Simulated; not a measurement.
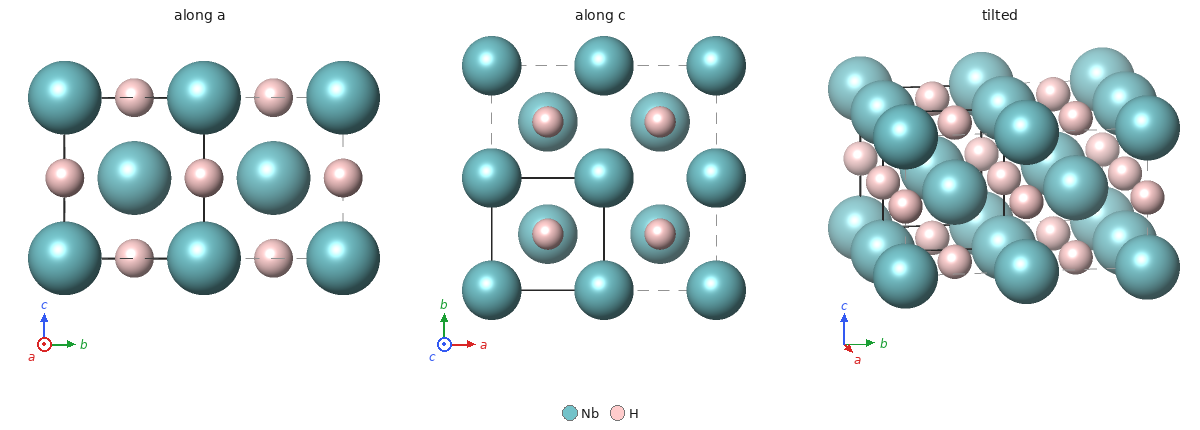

The crystal in a spheres-only representation, seen along the a axis, along the c axis and slightly off an axis. The conventional unit cell (solid box) is repeated to 2×2×1 cells. Cell: a = 3.178 Å, b = 3.178 Å, c = 3.669 Å, α = 90.00°, β = 90.00°, γ = 90.00°.

- It has the composition NbH.
- The symmetry is that of I4/mmm (No. 139), on a body-centred tetragonal lattice.
- Content of the cell: 2 Nb, 2 H (Z = 2).
- Every Nb atom has eight Nb and six H (about 2.9 Å to Nb, 1.8 to 2.2 Å to H) as neighbours. The H atoms are each bonded to six Nb in a distorted octahedral arrangement at about 1.8 to 2.2 Å. Some metal-metal contacts may not be counted.

Its origin is a structure listed in the Materials Project. Later steps of the study changed the cell or its atoms. The program was used for an electronic-structure calculation on it.

At this level of theory the cell isn't at rest (compressed, at 15 GPa), so its distances can differ from those at equilibrium, the more so the softer the solid.

Time and hardware: the PBEsol single point behind this (4 atoms in its input) took 6.8 s on one thread (processor not recorded). The program was a development build.
